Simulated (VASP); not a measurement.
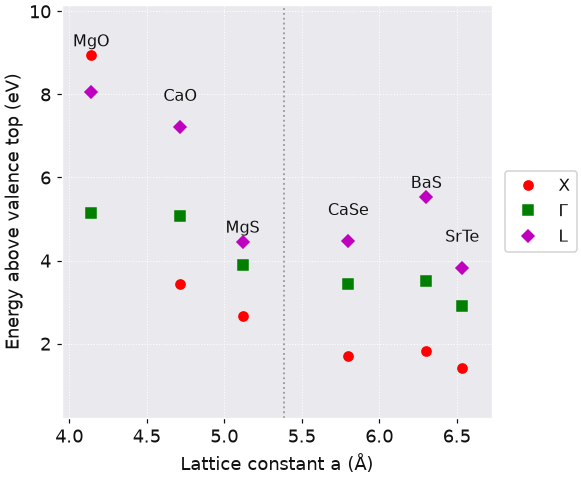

Lowest conduction level at each named k point, counted from the valence-band top at Γ, for seven rocksalt crystals against the lattice constant, each in the cell that this method relaxed. All by VASP with LDA, without spin-orbit coupling, no moments; potentials: VASP PAW LDA potentials, release 64 (Mg, O) (MgO); VASP PAW LDA potentials, release 64 (Ca_sv, O) (CaO); VASP PAW LDA potentials, release 64 (Mg, S) (MgS); VASP PAW LDA potentials, release 64 (Mg, Se) (MgSe); VASP PAW LDA potentials, release 64 (Ca_sv, Se) (CaSe); VASP PAW LDA potentials, release 64 (Ba_sv, S) (BaS); VASP PAW LDA potentials, release 64 (Te, Sr_sv) (SrTe).

| compound | a (Å) | k mesh | X (eV) | Γ (eV) | L (eV) |
| --- | --- | --- | --- | --- | --- |
| MgO | 4.143 | 12×12×12 | 8.94 | 5.15 | 8.05 |
| CaO | 4.717 | 8×8×8 | 3.43 | 5.08 | 7.22 |
| MgS | 5.118 | 10×10×10 | 2.66 | 3.89 | 4.45 |
| CaSe | 5.801 | 8×8×8 | 1.71 | 3.43 | 4.47 |
| BaS | 6.303 | 8×8×8 | 1.83 | 3.51 | 5.53 |
| SrTe | 6.535 | 8×8×8 | 1.42 | 2.90 | 3.83 |

### MgSe (a = 5.384 Å, dotted line) is left out. Estimate its value at Γ.

A straight line through the other values at Γ gives 4.04 eV. The run gives 1.71 eV at X, 2.66 eV at Γ and 3.75 eV at L, so the line misses by 1.39 eV: a straight line in the lattice constant doesn't capture this level.

### With the valence top at Γ, which of these have their lowest conduction level there too?

MgO (direct among these points); CaO has it at X, MgS has it at X, MgSe has it at X, CaSe has it at X, BaS has it at X and SrTe has it at X.

LDA, GGA and most meta-GGA functionals understate gaps. Spin-orbit coupling is left out, which matters for Ba, Te and Se. CaO, MgSe and BaS: the cell was derived from a database entry in an earlier step, so it needn't be the measured one.

Run times: 7 timed runs behind this (LDA cell relaxation; inputs of 2 atoms) took 6.6 to 63 s of wall time each (median 41 s), on one MPI rank of various Intel Xeon processors. Launch command: `mpirun -np 1 vasp_std > vasp.out`. The hosts were shared with other jobs.
